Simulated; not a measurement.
# HfZrC2: phonon spectrum

The task, for HfZrC2: relax the cell, relax to small forces and stress and test dynamical stability over the zone.

Computed with an electronic-structure code (DFT PBE, scalar-relativistic, plane waves, PAW, unless a step's input says otherwise).

**1. Starting point**

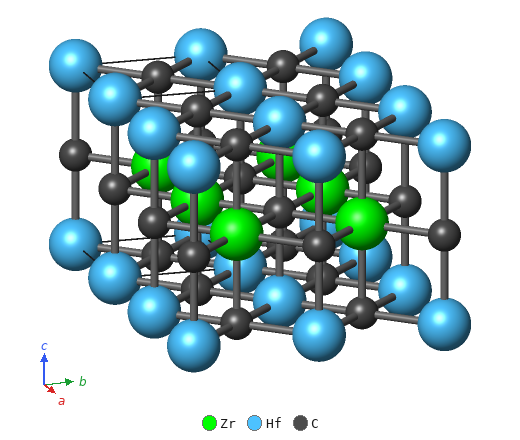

The starting structure, seen slightly off an axis (zirconium green, hafnium blue, carbon dark grey). 3×2×1 cells are drawn. Atoms on the faces are drawn again on the opposite ones.

Structure file:

```cif
data_structure
_symmetry_space_group_name_H-M 'P4/mmm'
_symmetry_Int_Tables_number 123
_cell_length_a 3.3063
_cell_length_b 3.3063
_cell_length_c 4.6679
_cell_angle_alpha 90.000
_cell_angle_beta 90.000
_cell_angle_gamma 90.000
_cell_volume 51.03
loop_
_atom_site_label
_atom_site_type_symbol
_atom_site_symmetry_multiplicity
_atom_site_Wyckoff_symbol
_atom_site_fract_x
_atom_site_fract_y
_atom_site_fract_z
_atom_site_occupancy
Zr1 Zr 1 d 0.50000 0.50000 0.50000 1
Hf1 Hf 1 a 0.00000 0.00000 0.00000 1
C1 C 1 b 0.00000 0.00000 0.50000 1
C2 C 1 c 0.50000 0.50000 0.00000 1
```

Source of the structure: the Materials Project (structure only).

**2. Probe: one point at the start**

input.yaml

```yaml
crystal:
  lattice:
    - [3.30629832, 0.0, 0.0]
    - [0.0, 3.30629832, 0.0]
    - [0.0, 0.0, 4.6678928]
  atoms:
    - { symbol: Zr, position: [0.5, 0.5, 0.5] }
    - { symbol: Hf, position: [0.0, 0.0, 0.0] }
    - { symbol: C, position: [0.0, 0.0, 0.5] }
    - { symbol: C, position: [0.5, 0.5, 0.0] }
basis:
  ecutwfc: 420
kpoints:
  mp_grid: { grid: [6, 6, 4] }
hamiltonian:
  xc: pbe
scf:
  occupations: { method: gaussian, width: 0.1 }
output:
  forces: true
  stress: true
  eigenvalues: true
```

Started as:

```bash
$ dft run input.yaml --threads 2 --pin off --max-ram 6144MiB --backend cpu --events-out ev --progress --plain --runs-dir out
```

What it wrote, cut to the lines that bear on the results:

```text
[...]
SCF converged after 6 iterations
Free energy (F): -20410.643833 eV
[...]
E sigma→0 (E₀):  -20410.642307 eV
Entropy (-TS):   -0.003051 eV (-0.763 meV/atom)
Fermi energy:    17.398681 eV
[...]
--- Forces (eV/Å), atoms counted from 1 ---
  atom   1  Zr     0.00000000    -0.00000000     0.00000000
  atom   2  Hf    -0.00000000    -0.00000000     0.00000000
  atom   3  C     -0.00000000    -0.00000000     0.00000000
  atom   4  C      0.00000000     0.00000000     0.00000000
[...]
--- Stress (GPa, compression-positive) ---
        0.767595       0.000000       0.000000
        0.000000       0.767595       0.000000
        0.000000       0.000000       1.239601
  P = ⅓ Tr σ = 0.9249 GPa (9.249 kbar)
--- Band table (eV; the first three rows and the last of 30) ---
  k-point 0: bands = ["-43.6280", "-30.5304", "-12.4214", "-12.2269", "-12.2269", "-8.6717", "-8.4473", "-8.4473", "5.6497", "6.4081", "6.4117", "6.4117", "6.4161", "6.4398", "6.4438", "6.4438", "7.1990", "15.1548", "15.6983", "17.4684", "17.4684", "18.4663", "18.4663", "18.4721", [...]
[...]
```

It took 1.3 s on 2 threads of Intel Xeon 6975P-C (Granite Rapids), shared host; peak memory 0.46 GiB.

Read-out: pressure 0.9 GPa, largest force 0.00 eV/Å, gap on this mesh none (metal). By this gap the next run takes a mesh of 12×12×10.

**3. Full relaxation**

input.yaml, as its differences from that of step 2:

```diff
@@ -13,3 +13,3 @@
 kpoints:
-  mp_grid: { grid: [6, 6, 4] }
+  mp_grid: { grid: [12, 12, 10] }
 hamiltonian:
@@ -22 +22,10 @@
   eigenvalues: true
+  write_density: true
+  write_potential: true
+  elf: true
+  volumetric_format: npy
+relax:
+  adjacent_minimum: "off"
+  f_tol: 0.005
+  max_steps: 80
+  cell: { stress_tol: 0.05 }
```

Started as:

```bash
$ dft run input.yaml --threads 2 --pin off --max-ram 6144MiB --backend cpu --events-out ev --progress --plain --runs-dir out
```

What it wrote:

```text
Warning: RAYON_NUM_THREADS=2 ignored (pool sized by the plan → 2); use --threads N
Engine: dft, x86_64-unknown-linux-gnu
Pseudopotentials: kind: paw
Pseudopotential: Zr, paw, valence charge 12, recommended cutoff 420 eV (normal), Zr.paw
Pseudopotential: Hf, paw, valence charge 26, recommended cutoff 420 eV (normal), Hf.paw
Pseudopotential: C, paw, valence charge 4, recommended cutoff 420 eV (normal), C.paw
Functional definition: PBE
  parameter kappa = 0.804
  parameter beta = 0.06672455060314922
  exchange = pbe_x(kappa = kappa, mu = beta*pi^2/3)
  correlation = pbe_c(beta = beta)
Crystal: 4 atoms, lattice volume = 51.028 Å³
Basis set: ecut = 420 eV, 1015 PW (Γ), exchange–correlation on 48×48×64 points (8 copies of the dense FFT grid, shifted against one another)
Bands: 28, of which v1, the nominal top of the filled ones, is band 23 counted from 1 (22 counted from 0)
Symmetry: 16 space group operations
Space group: P4/mmm (ITA 123), of the structure as read, at distance tolerance 3.7e-5 Å
k-points: 168 of 1440
Non-local potential: Zr, projectors of the file, l = 0: 3, l = 1: 2, l = 2: 2, l = 3: 2
Non-local potential: Hf, projectors of the file, l = 0: 3, l = 1: 2, l = 2: 2, l = 3: 3
Non-local potential: C, projectors of the file, l = 0: 2, l = 1: 2, l = 2: 1
PAW form: soft (Blöchl's): semilocal exchange-correlation on the pseudo side does not see the compensation charge
PAW one-centre angular grid: Zr, 590 points (default); XC on 64 Gauss nodes
PAW one-centre angular grid: Hf, 590 points (default); XC on 64 Gauss nodes
PAW one-centre angular grid: C, 110 points (default); XC on 64 Gauss nodes
Initial density: superposition of atomic densities (neutral atoms: chi_scale 0, normalization atom), corrected by the library's trained network
Initial wavefunctions: pseudopotential atomic-orbital guess
Functional: x = pbe(κ = 0.804, μ = 0.2195149727645171), c = pbe(β = 0.06672455060314922)
SCF iter   1: F=—  HF=-20410.626554 eV  |F-HF|=—  |Δ(HF+E_count)|=         —  Δρ=1.83e-3  dr2=3.78e-3  ethr=1.77e-3  ⟨swp⟩=3.8  Hψ=15818  notcnv=0
preconditioner: auto → Kerker (q_TF=auto, 2.682 Å⁻¹)  [metal: Δε(μ)=0.028 eV  Ē_g=16.937 eV  σ=0.100 eV  W_gap=0.16  n_scr=14 (ndim 8)  ℏωp=33.7 eV  f_vac=0.000  D(μ)=0.61/eV (n_scr^D=2)]
SCF iter   2: F=—  HF=-20410.626115 eV  |F-HF|=—  |Δ(HF+E_count)|=   4.39e-4  Δρ=8.73e-4  dr2=8.49e-4  ethr=8.22e-6  ⟨swp⟩=2.0  Hψ=7269  notcnv=0  defer=1
SCF iter   3: F=—  HF=-20410.626011 eV  |F-HF|=—  |Δ(HF+E_count)|=   1.04e-4  Δρ=3.02e-4  dr2=1.21e-4  ethr=1.85e-6  ⟨swp⟩=2.0  Hψ=5041  notcnv=0  defer=1
SCF iter   4: F=—  HF=-20410.625983 eV  |F-HF|=—  |Δ(HF+E_count)|=   2.75e-5  Δρ=8.18e-5  dr2=5.29e-6  ethr=2.64e-7  ⟨swp⟩=2.0  Hψ=5420  notcnv=0  defer=1
SCF iter   5: F=—  HF=-20410.625997 eV  |F-HF|=—  |Δ(HF+E_count)|=   1.39e-5  Δρ=5.70e-5  dr2=1.51e-6  ethr=1.15e-8  ⟨swp⟩=2.0  Hψ=8436  notcnv=0  defer=1
SCF iter   6: F=-20410.625995 eV  HF=-20410.625995 eV  |F-HF|=3.33e-9  |Δ(HF+E_count)|=   2.17e-6  Δρ=1.64e-5  dr2=9.14e-8  ethr=2.17e-10  ⟨swp⟩=8.8  Hψ=34337  notcnv=0
the search or the solves at the SCF's close seem to have found levels that the self-consistency loop had missed (the run counts 1). By its estimate they hold under 1e-12 electrons; where the run keeps them, the occupations were computed again with them
SCF 1 converged in 6 iterations: F = -20410.625995 eV  dr2 = 9.14e-8
relax step   1: F+E_penalty+E_count = -20410.62599472 eV  Δ(F+E_penalty+E_count) = +0.000e0 eV  max|allowed force component| = 1.405e-29 eV/Å  Δτ_max = 0.0000 Å  P = +1.016 GPa  Ω = 51.028 Å³  (6 SCF iters, dr2 threshold 1.00e-7 eV, accepted)
Crystal: 4 atoms, lattice volume = 51.446 Å³
Basis set: ecut = 420 eV, 1023 PW (Γ), exchange–correlation on 48×48×64 points (8 copies of the dense FFT grid, shifted against one another)
Initial density: handed on by an earlier stage of this run
Initial wavefunctions: those handed on with the density
iter 1 solved again at ethr=2.37e-6 eV; its pass at ethr=3.10e-3 eV (dr2=1.09e-3 eV) is discarded
SCF iter   1: F=—  HF=-20410.625953 eV  |F-HF|=—  |Δ(HF+E_count)|=         —  Δρ=1.24e-3  dr2=9.96e-4  ethr=2.37e-6  ⟨swp⟩=2.1  Hψ=23932  notcnv=0
preconditioner: auto → Kerker (q_TF=auto, 2.678 Å⁻¹)  [metal: Δε(μ)=0.016 eV  Ē_g=16.911 eV  σ=0.100 eV  W_gap=0.09  n_scr=14 (ndim 8)  ℏωp=33.6 eV  f_vac=0.000  D(μ)=0.61/eV (n_scr^D=2)]
SCF iter   2: F=—  HF=-20410.625737 eV  |F-HF|=—  |Δ(HF+E_count)|=   2.16e-4  Δρ=3.63e-4  dr2=7.72e-5  ethr=2.17e-6  ⟨swp⟩=2.0  Hψ=6113  notcnv=0
SCF iter   3: F=—  HF=-20410.625741 eV  |F-HF|=—  |Δ(HF+E_count)|=   4.27e-6  Δρ=1.41e-4  dr2=1.03e-5  ethr=1.68e-7  ⟨swp⟩=2.0  Hψ=7172  notcnv=0
SCF iter   4: F=—  HF=-20410.625739 eV  |F-HF|=—  |Δ(HF+E_count)|=   1.72e-6  Δρ=7.96e-5  dr2=3.71e-6  ethr=2.24e-8  ⟨swp⟩=2.0  Hψ=7396  notcnv=0
SCF iter   5: F=-20410.625738 eV  HF=-20410.625738 eV  |F-HF|=1.39e-8  |Δ(HF+E_count)|=   1.57e-6  Δρ=2.10e-5  dr2=1.74e-7  ethr=8.70e-10  ⟨swp⟩=6.7  Hψ=33236  notcnv=0
SCF 2 converged in 5 iterations: F = -20410.625738 eV  dr2 = 1.74e-7
relax step   2: F+E_penalty+E_count = -20410.62573760 eV  Δ(F+E_penalty+E_count) = +2.571e-4 eV  max|allowed force component| = 1.124e-29 eV/Å  Δτ_max = 0.0000 Å  P = -0.866 GPa  Ω = 51.446 Å³  energy of the carried Pulay correction = -5.563e-4 eV  (5 SCF iters, dr2 threshold 4.00e-7 eV, accepted)
Crystal: 4 atoms, lattice volume = 51.256 Å³
iter 1 solved again at ethr=4.62e-7 eV; its pass at ethr=3.10e-3 eV (dr2=2.13e-4 eV) is discarded
SCF iter   1: F=—  HF=-20410.626539 eV  |F-HF|=—  |Δ(HF+E_count)|=         —  Δρ=5.41e-4  dr2=1.89e-4  ethr=4.62e-7  ⟨swp⟩=2.1  Hψ=23317  notcnv=0
preconditioner: auto → Kerker (q_TF=auto, 2.680 Å⁻¹)  [metal: Δε(μ)=0.045 eV  Ē_g=16.914 eV  σ=0.100 eV  W_gap=0.24  n_scr=14 (ndim 8)  ℏωp=33.6 eV  f_vac=0.000  D(μ)=0.61/eV (n_scr^D=2)]
SCF iter   2: F=—  HF=-20410.626515 eV  |F-HF|=—  |Δ(HF+E_count)|=   2.34e-5  Δρ=1.42e-4  dr2=1.17e-5  ethr=4.12e-7  ⟨swp⟩=2.0  Hψ=6113  notcnv=0
SCF iter   3: F=—  HF=-20410.626513 eV  |F-HF|=—  |Δ(HF+E_count)|=   2.01e-6  Δρ=5.06e-5  dr2=1.21e-6  ethr=2.55e-8  ⟨swp⟩=2.0  Hψ=7194  notcnv=0
SCF iter   4: F=—  HF=-20410.626513 eV  |F-HF|=—  |Δ(HF+E_count)|=   5.71e-8  Δρ=3.20e-5  dr2=5.80e-7  ethr=8.70e-10  ⟨swp⟩=9.4  Hψ=38787  notcnv=0
SCF iter   5: F=-20410.626513 eV  HF=-20410.626513 eV  |F-HF|=2.66e-9  |Δ(HF+E_count)|=   1.83e-7  Δρ=7.28e-6  dr2=2.83e-8  ethr=8.70e-10  ⟨swp⟩=8.4  Hψ=29987  notcnv=0
SCF 3 converged in 5 iterations: F = -20410.626513 eV  dr2 = 2.83e-8
  Residual-converged pass: ⟨swp⟩=1.0  Hψ=5377  notcnv=0  max |occ|·‖R‖ = 7.1e-9 eV (tolerance 1.0e-8 eV)  dr2=2.83e-8  dr2_onsite=1.16e-8  max |Δocc| = 7.2e-11
relax step   3: F+E_penalty+E_count = -20410.62651288 eV  Δ(F+E_penalty+E_count) = -7.753e-4 eV  max|allowed force component| = 2.347e-29 eV/Å  Δτ_max = 0.0000 Å  P = -0.023 GPa  Ω = 51.256 Å³  energy of the carried Pulay correction = -3.049e-4 eV  (5 SCF iters, dr2 threshold 4.00e-7 eV, accepted)
Crystal: 4 atoms, lattice volume = 51.251 Å³
iter 1 solved again at ethr=2.84e-9 eV; its pass at ethr=3.10e-3 eV (dr2=1.31e-6 eV) is discarded
SCF iter   1: F=—  HF=-20410.626507 eV  |F-HF|=—  |Δ(HF+E_count)|=         —  Δρ=5.56e-5  dr2=1.48e-6  ethr=2.84e-9  ⟨swp⟩=2.0  Hψ=23604  notcnv=0
preconditioner: auto → Kerker (q_TF=auto, 2.680 Å⁻¹)  [metal: Δε(μ)=0.042 eV  Ē_g=16.916 eV  σ=0.100 eV  W_gap=0.23  n_scr=14 (ndim 8)  ℏωp=33.6 eV  f_vac=0.000  D(μ)=0.61/eV (n_scr^D=2)]
SCF iter   2: F=—  HF=-20410.626524 eV  |F-HF|=—  |Δ(HF+E_count)|=   1.76e-5  Δρ=3.12e-5  dr2=5.01e-7  ethr=2.84e-9  ⟨swp⟩=2.0  Hψ=7475  notcnv=0
SCF iter   3: F=—  HF=-20410.626524 eV  |F-HF|=—  |Δ(HF+E_count)|=   1.83e-7  Δρ=6.94e-6  dr2=2.49e-8  ethr=1.09e-9  ⟨swp⟩=2.7  Hψ=8677  notcnv=0
SCF iter   4: F=-20410.626524 eV  HF=-20410.626524 eV  |F-HF|=5.11e-9  |Δ(HF+E_count)|=   9.07e-9  Δρ=2.99e-6  dr2=3.07e-9  ethr=2.05e-11  ⟨swp⟩=8.9  Hψ=32101  notcnv=0
SCF 4 converged in 4 iterations: F = -20410.626524 eV  dr2 = 3.07e-9
relax step   4: F+E_penalty+E_count = -20410.62652394 eV  Δ(F+E_penalty+E_count) = -1.106e-5 eV  max|allowed force component| = 8.480e-30 eV/Å  Δτ_max = 0.0000 Å  P = +0.000 GPa  Ω = 51.251 Å³  energy of the carried Pulay correction = -2.979e-4 eV  (4 SCF iters, dr2 threshold 9.45e-9 eV, accepted)
Initial wavefunctions: pseudopotential atomic-orbital guess (no wavefunctions were taken with the density)
iter 1 solved again at ethr=2.13e-8 eV; its pass at ethr=3.10e-3 eV (dr2=9.81e-6 eV) is discarded
SCF iter   1: F=—  HF=-20410.626805 eV  |F-HF|=—  |Δ(HF+E_count)|=         —  Δρ=1.74e-5  dr2=2.91e-8  ethr=2.13e-8  ⟨swp⟩=3.4  Hψ=30018  notcnv=0
preconditioner: auto → Kerker (q_TF=auto, 2.680 Å⁻¹)  [metal: Δε(μ)=0.043 eV  Ē_g=16.916 eV  σ=0.100 eV  W_gap=0.23  n_scr=14 (ndim 8)  ℏωp=33.6 eV  f_vac=0.000  D(μ)=0.61/eV (n_scr^D=2)]
SCF iter   2: F=—  HF=-20410.626825 eV  |F-HF|=—  |Δ(HF+E_count)|=   1.96e-5  Δρ=8.84e-6  dr2=7.03e-9  ethr=6.32e-11  ⟨swp⟩=2.6  Hψ=8870  notcnv=0
SCF iter   3: F=—  HF=-20410.626825 eV  |F-HF|=—  |Δ(HF+E_count)|=   1.76e-8  Δρ=3.87e-6  dr2=1.39e-9  ethr=1.53e-11  ⟨swp⟩=2.0  Hψ=7195  notcnv=0
SCF iter   4: F=—  HF=-20410.626825 eV  |F-HF|=—  |Δ(HF+E_count)|=   3.57e-9  Δρ=6.25e-7  dr2=1.28e-10  ethr=3.02e-12  ⟨swp⟩=2.0  Hψ=7226  notcnv=0
SCF iter   5: F=-20410.626825 eV  HF=-20410.626825 eV  |F-HF|=1.46e-11  |Δ(HF+E_count)|=  7.28e-12  Δρ=2.46e-7  dr2=2.18e-11  ethr=1.00e-12  ⟨swp⟩=5.6  Hψ=21618  notcnv=0
SCF 5 converged in 5 iterations: F = -20410.626825 eV  dr2 = 2.18e-11
relax step   5: F+E_penalty+E_count = -20410.62682494 eV  Δ(F+E_penalty+E_count) = -3.010e-4 eV  max|allowed force component| = 9.861e-30 eV/Å  Δτ_max = 0.0000 Å  P = +0.008 GPa  Ω = 51.251 Å³  stress off target by 1.24e-2 GPa  SCF on the basis re-selected at this cell (its energy is not comparable with the rows above)  (5 SCF iters)
basis re-selected at this cell: Δ(F+E_penalty+E_count) = -3.010e-4 eV, ΔP = +0.007 GPa vs the last step (what re-selecting the basis moved, of the pressure what is left beyond the Pulay correction that the steps carried, after the strain that the cell walked since its last selection, with what the two solves' SCF thresholds leave and, on support functions, any second-order correction that the steps lacked; it is no measure of the basis error at this ecutwfc). This SCF's stress stands 1.24e-2 GPa from its target on what of the cell is left free (relax.cell.stress_tol is 5.00e-2 GPa) and its largest allowed force component is 9.86e-30 eV/Å (relax.f_tol is 5.00e-3 eV/Å): within both
SCF converged after 5 iterations
Free energy (F): -20410.626825 eV
Harris-Foulkes:  -20410.626825 eV  (|F-HF|=1.46e-11)
Internal energy: -20410.623793 eV  (E = F + TS)
E sigma→0 (E₀):  -20410.625309 eV
Entropy (-TS):   -0.003032 eV (-0.758 meV/atom)
Fermi energy:    17.438892 eV
--- Per-component energies (eV) ---
  E_band       = 21.056564
  E_kinetic    = 933.494474
  E_local      = -6298.049013  (includes V_loc(G=0)·N_el)
  E_nonlocal   = -1112.743258
  E_hartree    = 2873.263780
  E_xc         = -560.228612
  E_vxc        = -579.568428  (∫ρ·V_xc dr)
  E_paw        = -10078.448080  (= ΣΔE_a)
  E_vpaw       = 1331.395222  (= ΣTr[D̂ρ^β])
  E_aug_tail   = 0.000038  (compensation charges beyond the density's cutoff)
  E_ewald      = -6167.913120
  E_smearing   = -0.003032  (= −TS)
  E_closure    = 0.000000  (closes the sum)
  Σ components = -20410.626825   (vs F -20410.626825, Δ=0.00e0)
--- Forces (eV/Å), atoms counted from 1 ---
  atom   1  Zr     0.00000000     0.00000000     0.00000000
  atom   2  Hf    -0.00000000    -0.00000000     0.00000000
  atom   3  C      0.00000000    -0.00000000     0.00000000
  atom   4  C      0.00000000     0.00000000     0.00000000
  max |Σ_I F_I| component: 1.03e-29 eV/Å
--- Stress (GPa, compression-positive) ---
        0.005459       0.000000       0.000000
        0.000000       0.005459       0.000000
        0.000000       0.000000       0.012444
  P = ⅓ Tr σ = 0.0078 GPa (0.078 kbar)
--- Band table (eV; the first three rows and the last of 168) ---
  k-point 0: bands = ["-43.7334", "-30.6307", "-12.5171", "-12.3320", "-12.3320", "-8.7650", "-8.5475", "-8.5475", "5.5833", "6.3020", "6.3046", "6.3046", "6.3117", "6.3336", "6.3379", "6.3379", "7.1329", "15.0563", "15.6278", "17.3835", "17.3835", "18.3801", "18.3801", "18.3843", "18.6147", "18.6147", "18.6285", "20.4225"]
  k-point 1: bands = ["-43.7334", "-30.6307", "-12.5159", "-12.3316", "-12.3316", "-8.7715", "-8.5480", "-8.5480", "5.6609", "6.3019", "6.3046", "6.3046", "6.3076", "6.3336", "6.3381", "6.3381", "7.1672", "14.8813", "15.6794", "17.3452", "17.3452", "17.6562", "17.9420", "17.9420", "18.5144", "19.1682", "19.1682", "20.4559"]
  k-point 2: bands = ["-43.7334", "-30.6308", "-12.5129", "-12.3307", "-12.3307", "-8.7883", "-8.5492", "-8.5492", "5.8780", "6.3015", "6.3025", "6.3046", "6.3046", "6.3335", "6.3384", "6.3384", "7.2471", "14.4620", "15.8326", "16.4744", "17.2443", "17.2443", "17.5309", "17.5309", "18.2057", "19.9167", "19.9167", "20.5530"]
  k-point 167: bands = ["-43.7088", "-30.5587", "-12.6065", "-12.6065", "-12.4417", "-8.9387", "-8.9387", "-8.7290", "6.2730", "6.3082", "6.3106", "6.3106", "6.3292", "6.3346", "6.3346", "7.8545", "7.8858", "14.4246", "14.6811", "14.6811", "14.7585", "15.0595", "15.0595", "20.7198", "20.7198", "20.9895", "20.9895", "23.1202"]
--- Relaxed structure (4 steps of the walk, 4 accepted, 1 SCFs on fresh bases) ---
  F+E_penalty+E_count = -20410.62682494 eV   max|allowed force component| = 9.861e-30 eV/Å   (the final SCF, on the basis selected at the relaxed cell)
  cell:  # Å, volume = 51.2511 Å³
    - [3.309226009919781, 5.364932080490605e-36, 0.0]
    - [5.364932080490605e-36, 3.309226009919781, 0.0]
    - [0.0, 0.0, 4.680049152960718]
  atoms:
    - { symbol: Zr, position: [0.5, 0.5, 0.5] }
    - { symbol: Hf, position: [5.581850009199991e-37, -1.4221273908789786e-38, 0.0] }
    - { symbol: C, position: [5.724062748287889e-37, 7.110636954394894e-38, 0.5] }
    - { symbol: C, position: [0.5, 0.5, 0.0] }
```

It took 28 s on 2 threads of Intel Xeon 6975P-C (Granite Rapids), shared host; peak memory 0.6 GiB.

Step by step:

```csv
step,E - E(step 1) (eV/cell),largest force component (eV/Å),pressure (GPa),volume (Å³)
1,0.0000,0.0000,1.02,51.03
2,0.0003,0.0000,-0.87,51.45
3,-0.0005,0.0000,-0.02,51.26
4,-0.0005,0.0000,0.00,51.25
5,-0.0008,0.0000,0.01,51.25
```

Step 1 is the start. Step 5 repeats the geometry before it on a plane-wave basis chosen anew for that cell, so its energy need not be comparable with the rows above.

|  | before | after | change |
| --- | --- | --- | --- |
| a (Å) | 3.306 | 3.309 | +0.1 % |
| b (Å) | 3.306 | 3.309 | +0.1 % |
| c (Å) | 4.668 | 4.680 | +0.3 % |
| volume (Å³/atom) | 12.76 | 12.81 | +0.4 % |
| shortest distance (Å) | 2.334 | 2.340 | +0.3 % |
| space group (0.01 Å) | P4/mmm | P4/mmm | same |

The run keeps the 16 symmetry operations of the start, so it could not have lowered the symmetry.

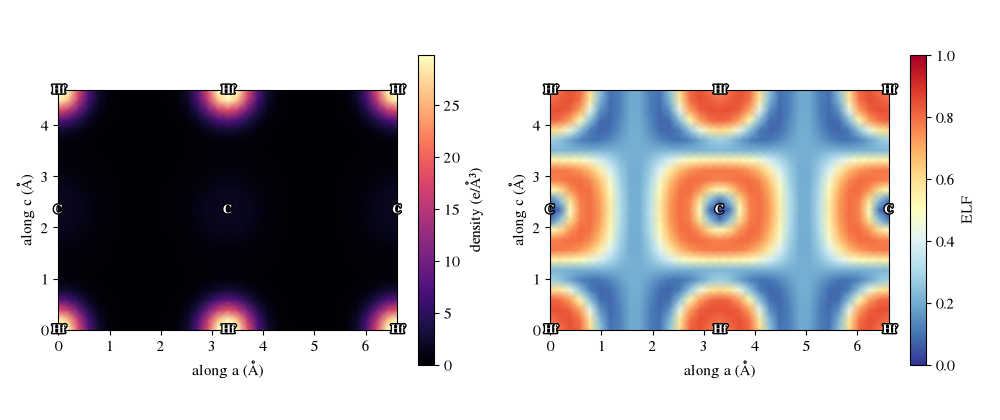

Density (left) and ELF (right) in a lattice plane of the grid's cell (edges 3.31 and 4.68 Å, at 0.000 of the third edge), which holds Hf and C. Only atoms in the plane are labelled; the density scale stops at 29.79 e/Å³. Both are smooth fields of the valence electrons: close to the nuclei they are not physical.

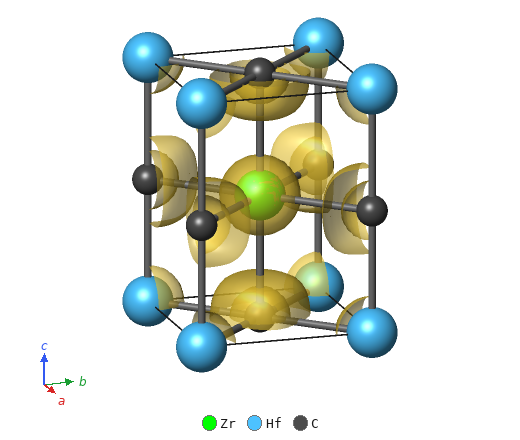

Surface of ELF = 0.74, drawn in one cell.

Maxima of ELF outside the ion cores: 0.80 in the shell around C, 0.7 Å from C.

[end of part 1 of 2]
